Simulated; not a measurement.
System: W (space group Im-3m).

Calculation: plane-wave DFT, no spin polarisation; energies at scaled volumes of the given cell, shape and fractions fixed, counted from the fit's minimum, third-order Birch-Murnaghan fit. All runs: no spin polarisation.

k mesh 12×12×12; occupations Fermi–Dirac; smearing width 0.05 eV; potentials built-in PAW.

Settings that differ: r2SCAN: density cutoff 2000 eV, wave cutoff 500 eV; LDA: density cutoff 1680 eV, wave cutoff 420 eV; PBE: density cutoff 1680 eV, wave cutoff 420 eV.

Predict the pressure against volume, with one curve for each functional. The cases: r2SCAN; LDA; PBE.

The fitted equilibrium volumes, smallest first, are LDA 15.396, r2SCAN 15.923, PBE 16.147 Å³/atom. The fitted bulk moduli, smallest first, are PBE 300.5, r2SCAN 319.2, LDA 327.3 GPa. For r2SCAN, the pressure falls from 24.00 GPa at volume 14.90 Å³/atom to −15.43 GPa at 16.80 Å³/atom, and changes sign near 15.93 Å³/atom. For LDA, the pressure falls from 11.50 GPa at volume 14.90 Å³/atom to −24.02 GPa at 16.80 Å³/atom, and changes sign near 15.40 Å³/atom.

r2SCAN:
```tsv
volume (Å³/atom)	pressure (GPa)
14.90	24.00
15.21	15.82
15.53	8.36
15.85	1.54
16.16	-4.68
16.48	-10.33
16.80	-15.43
```

LDA:
```tsv
volume (Å³/atom)	pressure (GPa)
14.90	11.50
15.21	4.00
15.53	-2.79
15.85	-8.94
16.16	-14.49
16.48	-19.50
16.80	-24.02
```

PBE:
```tsv
volume (Å³/atom)	pressure (GPa)
14.90	28.25
15.21	20.05
15.53	12.60
15.85	5.83
16.16	-0.33
16.48	-5.93
16.80	-11.01
```

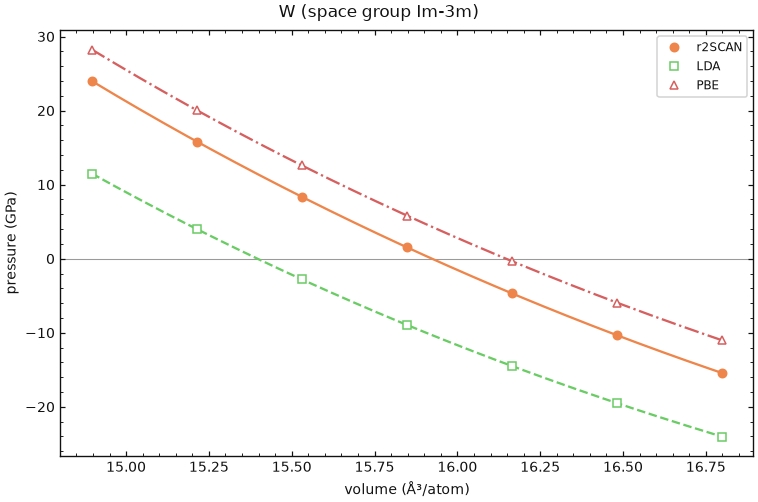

Wall-clock times: PBE single point (7 runs), 0.44 to 0.59 s each; LDA single point (7 runs), 0.47 to 0.62 s each; r2SCAN single point (7 runs), 0.89 to 1.1 s each; PBE equation of state, 3.4 s; LDA equation of state, 3.6 s; r2SCAN equation of state, 7.5 s. They ran on 2 threads of Arm Neoverse V2. This isn't a like-for-like benchmark. The hosts were shared, and the program was a development build.
